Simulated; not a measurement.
**Single-point calculation of Zr$_{2}$HS$_{4}$**

Zr$_{2}$HS$_{4}$ (slab, 14 atoms in the cell), computed with DFT PBE+D3(BJ), scalar-relativistic, plane waves, PAW, PAW set soft_1, no spin polarisation.

The structure derives from an entry of the Crystallography Open Database. Figures and captions count atoms from 1; the log counts them from 0 in places.

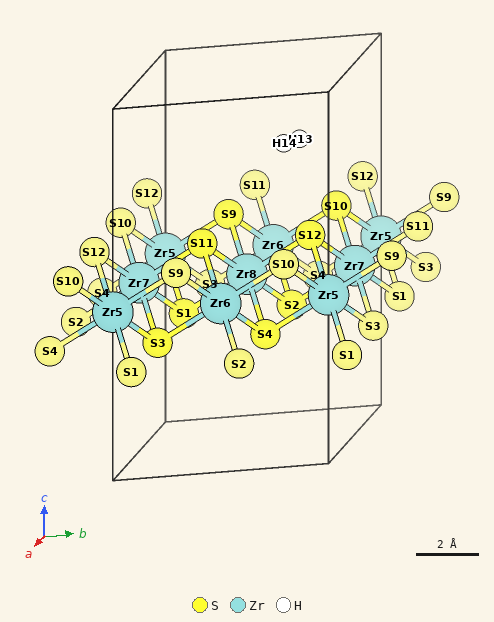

**Figure 1.** The structure as given in the input (ball-and-stick view of the cell of the calculation, with the vacuum cut short, seen slightly off an axis; neighbours outside the cell are drawn fainter; atoms are numbered from 1 in the order of the input). An atom can appear more than once, as a periodic image.

Key numbers:

| quantity | value |
| --- | --- |
| outcome | converged |
| electrons treated | 98 |
| free energy | −24005.4104 eV |
| vacuum level above the Fermi level, top face | 5.84 eV |
| vacuum level above the Fermi level, bottom face | 5.86 eV |
| Fermi energy | −2.042 eV |
| gap on the k-point mesh | 1.10 eV |
| vacuum level above the Fermi level (upper face) | 5.84 eV |
| largest force (length of the vector) | 0.058 eV/Å |
| hardware | 2 threads of Arm Neoverse V1, 24 GiB of memory available, shared host |
| wall time | 60 s (CPU time 2 min) |
| peak memory | 1.3 GiB |

Notes:

Warnings of the run: the exchange-correlation potential is rough where the density is thin.

Input:
```yaml
crystal:
  lattice:
    - [7.2976778227, 0.0, 0.0]
    - [-3.6488389114, 6.3199743831, 0.0]
    - [0.0, 0.0, 20.9171506047]
  atoms:
    - { symbol: S, position: [0.3333333333, 0.1666666667, 0.1912306354] }
    - { symbol: S, position: [0.3333333333, 0.6666666667, 0.1912306354] }
    - { symbol: S, position: [0.8333333333, 0.1666666667, 0.1912306354] }
    - { symbol: S, position: [0.8333333333, 0.6666666667, 0.1912306354] }
    - { symbol: Zr, position: [0.0, 0.0, 0.2609617058] }
    - { symbol: Zr, position: [0.0, 0.5, 0.2609617058] }
    - { symbol: Zr, position: [0.5, 0.0, 0.2609617058] }
    - { symbol: Zr, position: [0.5, 0.5, 0.2609617058] }
    - { symbol: S, position: [0.1666666667, 0.3333333333, 0.3306927762] }
    - { symbol: S, position: [0.1666666667, 0.8333333333, 0.3306927762] }
    - { symbol: S, position: [0.6666666667, 0.3333333333, 0.3306927762] }
    - { symbol: S, position: [0.6666666667, 0.8333333333, 0.3306927762] }
    - { symbol: H, position: [0.3036654916, 0.6963345084, 0.4549926892] }
    - { symbol: H, position: [0.3630011751, 0.6369988249, 0.4549926892] }
basis:
  ecutwfc: 420
kpoints:
  mp_grid: { grid: [6, 6, 1] }
hamiltonian:
  xc: pbe
  pseudopotentials: { kind: paw, paw: { folder: soft_1 } }
  dispersion: d3bj
scf:
  occupations: { method: gaussian, width: 0.05 }
output:
  forces: true
  eigenvalues: true
  write_density: true
  write_potential: true
  elf: true
  volumetric_format: npy
efield:
  axis: 3
  dipole_correction: true
  ramp_width: 0.04
```

Launched with:
```bash
dft run input.yaml --threads 2 --pin off --max-ram 6144MiB --backend cpu --events-out ev --progress --plain --runs-dir out
```

Output:
```
Engine: dft, aarch64-unknown-linux-gnu
Pseudopotentials: kind: paw
Pseudopotential: S, paw, valence charge 6, recommended cutoff 420 eV (normal), [file]
Pseudopotential: Zr, paw, valence charge 12, recommended cutoff 420 eV (normal), [file]
Pseudopotential: H, paw, valence charge 1, recommended cutoff 420 eV (normal), [file]
Functional definition: PBE
  parameter kappa = 0.804
  parameter beta = 0.06672455060314922
  exchange = pbe_x(kappa = kappa, mu = beta*pi^2/3)
  correlation = pbe_c(beta = beta)
Crystal: 14 atoms, lattice volume = 964.723 Å³
Basis set: ecut = 420 eV, 18825 PW (Γ), exchange–correlation on 100×100×288 points (8 copies of the dense FFT grid, shifted against one another)
Bands: 63, of which v1, the nominal top of the filled ones, is band 49 counted from 1 (48 counted from 0)
Symmetry: 2 space group operations
Space group: Cm (ITA 8), of the structure as read, at distance tolerance 9.9e-5 Å
k-points: 13 of 36 (time reversal used)
Non-local potential: S, projectors of the file, l = 0: 2, l = 1: 2, l = 2: 1
Non-local potential: Zr, projectors of the file, l = 0: 3, l = 1: 2, l = 2: 2, l = 3: 1
Non-local potential: H, projectors of the file, l = 0: 2, l = 1: 1
PAW form: soft (Blöchl's): semilocal exchange-correlation on the pseudo side does not see the compensation charge
PAW one-centre angular grid: S, 110 points (default); XC on 64 Gauss nodes
PAW one-centre angular grid: Zr, 590 points (default); XC on 64 Gauss nodes
PAW one-centre angular grid: H, 110 points (default); XC on 64 Gauss nodes
Initial wavefunctions: pseudopotential atomic-orbital guess
Functional: x = pbe(κ = 0.804, μ = 0.2195149727645171), c = pbe(β = 0.06672455060314922)
SCF iter   1: F=—  HF=-24009.357155 eV  |F-HF|=—  |Δ(HF+E_count)|=         —  Δρ=3.06e-2  dr2=1.29e1  ethr=3.10e-3  p=-0.000 e·Å  D=-3.63e-7 V/Å  ΔV_dip=0.00 eV  dr2_dipole=1.35e-4  V_vac-E_F(+/−)=7.17/7.17 eV  ⟨swp⟩=8.3  Hψ=3827  notcnv=0  defer=5
efield: sawtooth ramp at fractional position 0.8031 (placed from the atoms, in the widest stretch of the axis that holds none; the zero of the levels goes with the place), width 0.0400; the density the first Hamiltonian is built on has a dipole p = -0.000 e·Å; the dipole correction subtracts the counter field D = -3.63e-7 V/Å, which shifts the + side's vacuum level by +0.00 eV against the − side's; the planar-averaged density in the ramp window peaks in size at 7.1e-7 e/Å³
preconditioner: auto → Resta (q_TF=auto, 1.864 Å⁻¹)  ε∞=2.4  [insulator: Δε(μ)=1.988 eV  Ē_g=8.319 eV  σ=0.050 eV  W_gap=1.00  n_scr=108 (ndim 8)  ℏωp=9.7 eV  f_vac=0.648  D(μ)=0.00/eV (n_scr^D=0)  ε∞_Penn≈2.4  vacuum switching on, ρ_ref=5.0e-3 e/Å³]
SCF iter   2: F=—  HF=-24005.777836 eV  |F-HF|=—  |Δ(HF+E_count)|=    3.58e0  Δρ=1.23e-2  dr2=2.02e0  ethr=3.10e-3  p=-0.006 e·Å  D=-1.06e-3 V/Å  ΔV_dip=0.02 eV  dr2_dipole=1.14e-5  V_vac-E_F(+/−)=6.63/6.60 eV  ⟨swp⟩=3.0  Hψ=1652  notcnv=0  defer=117
SCF iter   3: F=—  HF=-24005.479355 eV  |F-HF|=—  |Δ(HF+E_count)|=   2.98e-1  Δρ=6.27e-3  dr2=4.94e-1  ethr=2.06e-3  p=-0.002 e·Å  D=-3.67e-4 V/Å  ΔV_dip=0.01 eV  dr2_dipole=2.53e-5  V_vac-E_F(+/−)=6.08/6.07 eV  ⟨swp⟩=3.0  Hψ=1405  notcnv=0  defer=116
SCF iter   4: F=—  HF=-24005.408057 eV  |F-HF|=—  |Δ(HF+E_count)|=   7.13e-2  Δρ=2.12e-3  dr2=3.59e-2  ethr=5.04e-4  p=-0.003 e·Å  D=-6.22e-4 V/Å  ΔV_dip=0.01 eV  dr2_dipole=6.67e-5  V_vac-E_F(+/−)=5.99/5.98 eV  ⟨swp⟩=3.0  Hψ=1166  notcnv=0  defer=116
SCF iter   5: F=—  HF=-24005.410429 eV  |F-HF|=—  |Δ(HF+E_count)|=   2.37e-3  Δρ=3.85e-4  dr2=2.73e-3  ethr=3.66e-5  p=0.009 e·Å  D=1.62e-3 V/Å  ΔV_dip=-0.03 eV  dr2_dipole=3.52e-4  V_vac-E_F(+/−)=5.86/5.89 eV  ⟨swp⟩=2.7  Hψ=1534  notcnv=0  defer=114
SCF iter   6: F=—  HF=-24005.411339 eV  |F-HF|=—  |Δ(HF+E_count)|=   9.09e-4  Δρ=3.07e-4  dr2=6.08e-3  ethr=2.78e-6  p=-0.009 e·Å  D=-1.69e-3 V/Å  ΔV_dip=0.04 eV  dr2_dipole=1.39e-3  V_vac-E_F(+/−)=5.88/5.84 eV  ⟨swp⟩=2.5  Hψ=1271  notcnv=0  defer=114
SCF iter   7: F=—  HF=-24005.410590 eV  |F-HF|=—  |Δ(HF+E_count)|=   7.49e-4  Δρ=4.31e-5  dr2=3.16e-5  ethr=2.78e-6  p=0.004 e·Å  D=6.65e-4 V/Å  ΔV_dip=-0.01 eV  dr2_dipole=1.78e-8  V_vac-E_F(+/−)=5.84/5.86 eV  ⟨swp⟩=2.0  Hψ=986  notcnv=0  defer=114
SCF iter   8: F=—  HF=-24005.410449 eV  |F-HF|=—  |Δ(HF+E_count)|=   1.41e-4  Δρ=1.41e-5  dr2=5.35e-6  ethr=3.22e-8  p=0.004 e·Å  D=6.65e-4 V/Å  ΔV_dip=-0.01 eV  dr2_dipole=1.65e-9  V_vac-E_F(+/−)=5.84/5.86 eV  ⟨swp⟩=2.5  Hψ=1424  notcnv=0  defer=114
SCF iter   9: F=—  HF=-24005.410449 eV  |F-HF|=—  |Δ(HF+E_count)|=   2.40e-7  Δρ=7.88e-6  dr2=2.14e-6  ethr=5.46e-9  p=0.004 e·Å  D=6.63e-4 V/Å  ΔV_dip=-0.01 eV  dr2_dipole=2.23e-9  V_vac-E_F(+/−)=5.84/5.86 eV  ⟨swp⟩=2.3  Hψ=1167  notcnv=0  defer=114
SCF iter  10: F=—  HF=-24005.410448 eV  |F-HF|=—  |Δ(HF+E_count)|=   2.91e-7  Δρ=2.86e-6  dr2=2.41e-7  ethr=2.18e-9  p=0.004 e·Å  D=6.62e-4 V/Å  ΔV_dip=-0.01 eV  dr2_dipole=3.61e-11  V_vac-E_F(+/−)=5.84/5.86 eV  ⟨swp⟩=2.0  Hψ=942  notcnv=0  defer=114
SCF iter  11: F=-24005.410448 eV  HF=-24005.410448 eV  |F-HF|=1.25e-8  |Δ(HF+E_count)|=   3.22e-8  Δρ=7.93e-7  dr2=1.70e-8  ethr=1.02e-10  p=0.004 e·Å  D=6.65e-4 V/Å  ΔV_dip=-0.01 eV  dr2_dipole=1.03e-10  V_vac-E_F(+/−)=5.84/5.85 eV  ⟨swp⟩=21.4  Hψ=7653  notcnv=0
SCF 1 converged in 11 iterations: F = -24005.410448 eV  dr2 = 1.70e-8
  greatest PAW one-centre occupation: 0.997 electrons in one spin orbital (limit 2), on the Zr atom at site 7 (counted from 0), in its partial waves of l = 0
```

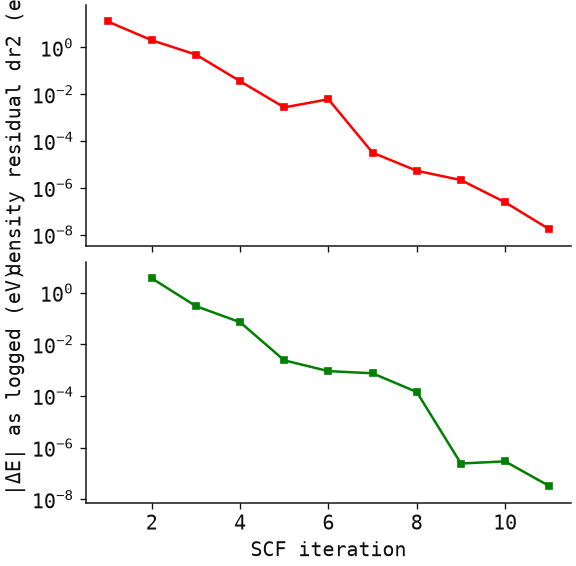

**Figure 2.** Convergence of the self-consistent field: density residual dr2 and size of the energy change against the SCF iteration. The residual comes down, with one marked jump up, by a factor of about 2, at step 6.

```
WARN: The output density's exchange-correlation potential varies sharply where the density is thin. Do not read a vacuum level from v_tot or v_xc, or from such a field of the output density. On a cell that repeats whose density bears no net charge and no dipole along the vacuum's axis use v_es (v_loc + v_h of the components); under efield.dipole_correction with no amplitude use v_es + v_field, which holds any external_charges[].barrier, or the levels of the report's work_function block, which leave it out; under a non-zero efield.amplitude the vacuum is tilted and has no level; on a cell that repeats and bears such a dipole with no correction it is tilted too, and efield.dipole_correction with no amplitude gives each side of its ramp a level where efield: is served; in a cell that repeats whose density bears a net charge (total_charge, or a fill off its count) it is curved and has none; of a slab under crystal.periodic whose density bears no net charge use v_es, which has a level on each side, short of where the two are joined; of another it falls or rises all the way out and has none; of a slab beside external_charges read slab_vacuum_level instead, which it has where they leave it neutral. The grid or the basis barely resolves most such structure, and the values can differ between equally converged runs; as a rule a tighter scf.convergence.dr2_threshold does not remove it. Where the density itself ripples (under the LDA too) a higher basis.ecutwfc lessens it. The files hold the spikes' plane waves up to the density's cutoff. Files: v_tot_of_output_density and the like, and their columns of v_z.tsv (output.write_potential); v_xc_of_output_density and the like, and their columns of v_comp_z.tsv (output.write_potential_components). Measured: with its Gaussian average of σ = 0.25 Å subtracted twice, the exchange-correlation potential is over 0.1 eV at 244 of the grid points where the equally averaged density (valence and model cores) is under 1e-3 e/Å³, and 0.347 eV at the most among them, at an averaged density of 8.5e-4 e/Å³. The input density's (outcome.potential() and, of a run that writes arrays, v_tot and v_xc) is over 0.1 eV, so measured, at 260 points of its own thin density, 0.348 eV at the most. See output.write_potential in the manual, Limitations
SCF converged after 11 iterations
Free energy (F): -24005.410448 eV
Harris-Foulkes:  -24005.410448 eV  (|F-HF|=1.25e-8)
Internal energy: -24005.410448 eV  (E = F + TS)
E sigma→0 (E₀):  -24005.410448 eV
Fermi energy:    -2.041540 eV
Dipole field:    D = 0.000671 V/Å  (p = 0.003580 e·Å, saw-weighted, corrected)
Work function:   Φ+ = 5.8410 eV   Φ− = 5.8550 eV
Levels:          The Fermi level and band energies are counted from a zero that moves with the ramp; work functions are not
--- Per-component energies (eV) ---
  E_band       = -1587.929458
  E_kinetic    = 2133.875657
  E_local      = -45116.537743  (includes V_loc(G=0)·N_el)
  E_nonlocal   = 567.590733
  E_hartree    = 21349.258059
  E_xc         = -1350.253964
  E_vxc        = -1418.167077  (∫ρ·V_xc dr)
  E_paw        = -16722.767251  (= ΣΔE_a)
  E_vpaw       = -453.283489  (= ΣTr[D̂ρ^β])
  E_aug_tail   = -0.002089  (compensation charges beyond the density's cutoff)
  E_efield     = 0.000001  (sawtooth field / dipole correction)
  E_vefield    = 0.080097  (∫n·V_field dr)
  E_ewald      = 15136.449701
  E_disp       = -3.023554  (pairwise vdW)
  E_smearing   = -0.000000  (= −TS)
  E_closure    = 0.000000  (closes the sum)
  Σ components = -24005.410448   (vs F -24005.410448, Δ=0.00e0)
--- Forces (eV/Å), atoms counted from 1 ---
  atom   1  S      0.00359206    -0.00039662    -0.00548336
  atom   2  S     -0.00196182     0.00113265     0.00473421
  atom   3  S     -0.00280295     0.00161828    -0.00356010
  atom   4  S      0.00213951    -0.00291250    -0.00548336
  atom   5  Zr    -0.00701058     0.00404756     0.00110910
  atom   6  Zr     0.01210756    -0.00156875     0.00588551
  atom   7  Zr     0.00741236    -0.00970108     0.00588551
  atom   8  Zr    -0.00989794     0.00571458     0.00681320
  atom   9  S     -0.00036168    -0.01284556    -0.01789176
  atom  10  S     -0.01056401     0.00609913    -0.00696617
  atom  11  S     -0.00008590     0.00004959     0.01068453
  atom  12  S      0.01094374     0.00673600    -0.01789176
  atom  13  H     -0.04940894     0.02852627     0.00965785
  atom  14  H      0.04589839    -0.02649945     0.01247963
  max |Σ_I F_I| component: 2.70e-5 eV/Å
--- Band table (eV; the first three rows and the last of 13) ---
  k-point 0: bands = ["-51.4481", "-51.4285", "-51.4276", "-51.4268", "-29.6308", "-29.6299", "-29.6290", "-29.5121", "-29.4505", "-29.4498", "-29.4492", "-29.4152", "-29.4151", "-29.4150", "-29.3553", "-29.3551", "-15.0384", "-14.1955", "-14.1936", "-14.1917", "-13.8834", "-13.6550", "-13.6530", "-13.6511", "-6.9602", "-6.8669", "-6.8662", "-6.6565", "-6.2491", "-5.3585", "-5.3563", "-5.3419", "-5.2087", "-5.2086", "-5.0079", "-5.0071", "-5.0062", "-4.8862", "-4.8791", "-4.8783", "-3.7817", "-3.7772", "-3.7604", "-3.5202", "-3.5189", "-3.5177", "-3.4413", "-2.5937", "-2.5935", "-1.4902", "-1.4881", "-1.4827", "-0.9100", "-0.9100", "-0.0072", "0.8469", "0.8474", "0.8479", "1.1719", "1.1722", "1.1730", "2.6302", "2.6312"]
  k-point 1: bands = ["-51.4467", "-51.4295", "-51.4276", "-51.4273", "-29.6197", "-29.6195", "-29.6120", "-29.5080", "-29.4541", "-29.4500", "-29.4499", "-29.4259", "-29.4258", "-29.4111", "-29.3741", "-29.3593", "-14.9661", "-14.1969", "-14.1602", "-14.1597", "-13.8937", "-13.7370", "-13.6918", "-13.6913", "-6.8673", "-6.7398", "-6.7028", "-6.5838", "-6.1848", "-5.5152", "-5.5119", "-5.4925", "-5.3592", "-5.1656", "-4.9840", "-4.9421", "-4.9382", "-4.8099", "-4.7940", "-4.7897", "-3.8425", "-3.8412", "-3.7619", "-3.7516", "-3.7171", "-3.5375", "-3.2783", "-3.0649", "-2.7988", "-1.4358", "-1.2302", "-1.2248", "-0.8413", "-0.6595", "0.0942", "0.7717", "0.7730", "0.7753", "1.0847", "1.0856", "1.0872", "2.2799", "2.5841"]
  k-point 2: bands = ["-51.4430", "-51.4329", "-51.4276", "-51.4275", "-29.5942", "-29.5939", "-29.5631", "-29.4970", "-29.4653", "-29.4551", "-29.4549", "-29.4474", "-29.4473", "-29.4253", "-29.4002", "-29.3703", "-14.7653", "-14.2599", "-14.0678", "-14.0673", "-13.9202", "-13.8964", "-13.7940", "-13.7935", "-6.7569", "-6.4100", "-6.3813", "-6.2183", "-5.9867", "-5.7114", "-5.6957", "-5.6195", "-5.5848", "-5.0610", "-4.9814", "-4.9456", "-4.9297", "-4.9246", "-4.6623", "-4.6523", "-4.4128", "-4.4105", "-3.9988", "-3.7323", "-3.7272", "-3.5491", "-3.4107", "-3.1670", "-3.0395", "-1.3036", "-0.9091", "-0.7138", "-0.7089", "-0.1723", "0.3556", "0.4769", "0.4826", "0.5804", "0.8872", "0.9971", "0.9978", "1.9100", "2.3453"]
  k-point 12: bands = ["-51.4387", "-51.4370", "-51.4285", "-51.4268", "-29.5780", "-29.5753", "-29.4975", "-29.4960", "-29.4797", "-29.4789", "-29.4717", "-29.4710", "-29.4497", "-29.4482", "-29.3866", "-29.3839", "-14.4904", "-14.4878", "-13.9636", "-13.9594", "-13.9446", "-13.9421", "-13.9064", "-13.9028", "-6.7323", "-6.1502", "-6.1367", "-5.9505", "-5.9082", "-5.8058", "-5.7747", "-5.6055", "-5.5682", "-5.0198", "-5.0193", "-4.9658", "-4.9632", "-4.8768", "-4.8569", "-4.6654", "-4.6626", "-4.6056", "-4.6003", "-3.7099", "-3.7061", "-3.4463", "-3.4441", "-3.0886", "-3.0712", "-1.1136", "-1.1052", "-0.3207", "-0.3192", "0.1586", "0.1644", "0.2698", "0.2705", "0.6263", "0.6514", "0.9750", "0.9782", "1.9809", "2.0378"]
```

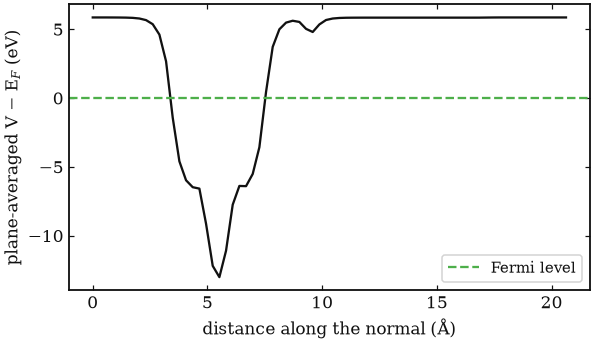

**Figure 3.** Plane average of the electrostatic potential energy of an electron across the cell, from the Fermi level. The vacuum level lies 5.84 eV above the Fermi level.

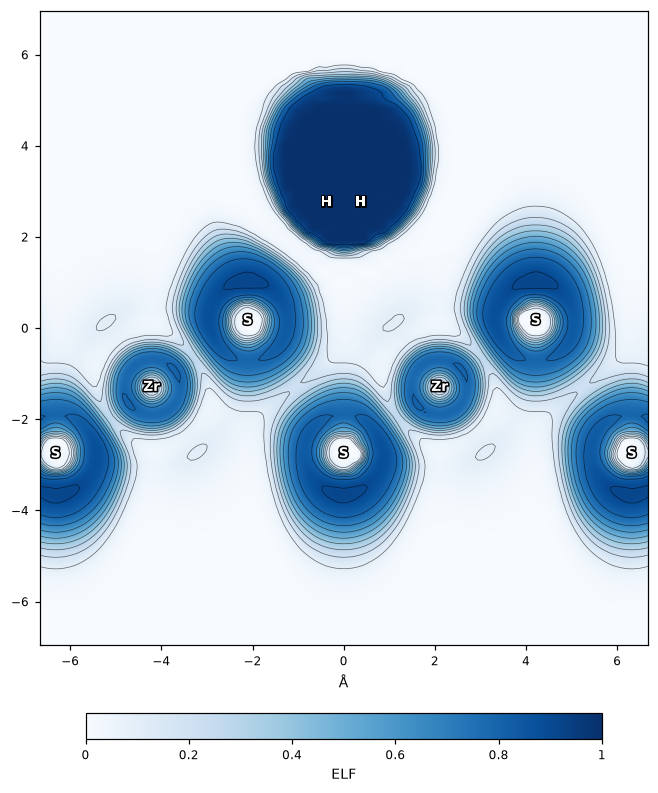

**Figure 4.** Electron localisation function on the (110) plane of the calculation cell, a cut from vacuum to vacuum. Atoms in the plane: S, Zr and H. H–H (0.75 Å): the ELF peaks at about 1 between the atoms (a covalent bond by its length). Zr–S (2.56 Å): the ELF is about 0.40 at the midpoint. The strong features right at Zr lie inside the PAW spheres (semicore, d or f shells) and say nothing about bonding. In a PAW calculation such maps are meaningful between the atoms, not at the nuclei.
